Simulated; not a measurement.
System: SiO₂, space group P4_32_12 (No. 96).

Structure:
```
Si O
1.0
     4.94830    0.00000    0.00000
     0.00000    4.94830    0.00000
     0.00000    0.00000    6.87830
Si O
4 8
Direct
  0.19610 0.19610 0.00000
  0.30390 0.69610 0.75000
  0.69610 0.30390 0.25000
  0.80390 0.80390 0.50000
  0.61230 0.73750 0.68280
  0.38770 0.26250 0.18280
  0.73750 0.61230 0.31720
  0.23750 0.88770 0.93280
  0.26250 0.38770 0.81720
  0.11230 0.76250 0.56720
  0.88770 0.23750 0.06720
  0.76250 0.11230 0.43280
```

Calculation: volume, enthalpy and cell of a crystal along a series of hydrostatic pressures at zero temperature, keeping its symmetry; changes are against the given cell; the k mesh follows the cell and the gap; plane waves with PAW datasets, Γ-centred k mesh. Level: LDA, no spin polarisation.

```json
{"setting": "wave cutoff", "value": "420 eV"}
{"setting": "occupations", "value": "Gaussian"}
{"setting": "k mesh at zero pressure", "value": "6×6×4"}
{"setting": "smearing width at zero pressure", "value": "0.02 eV"}
```

What does the calculation give for the volume change and band gap against applied pressure? The applied pressure takes the values −2, 0, 2, 5, 10, 20 GPa.

The volume change falls from 20.52 % at applied pressure −2 GPa to −33.84 % at 20 GPa. The band gap stays open and runs from 5.300 eV at applied pressure −2 GPa to 5.991 eV at 20 GPa.

```
applied pressure (GPa)  volume change (%)  band gap (eV)
                    -2              20.52          5.300
                     0               0.00          5.548
                     2             -12.07          5.762
                     5             -20.02          5.893
                    10             -26.78          5.978
                    20             -33.84          5.991
```

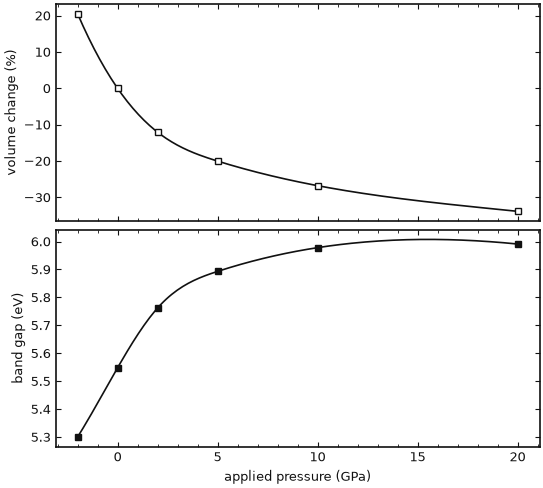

Time and hardware: 6 timed runs behind this (inputs of 12 atoms) took 64 s to 4.9 min of wall time each (median 90 s), on 2 threads of Arm Neoverse V1 or Intel Xeon 6975P-C (Granite Rapids). Among them: LDA cell relaxation, 64 s. Launch command: `dft run input.yaml --threads 2 --pin off --max-ram 5120MiB --backend cpu --events-out ev --progress --plain --runs-dir out`. The hosts were shared, so the times are rough. The program was a development build.
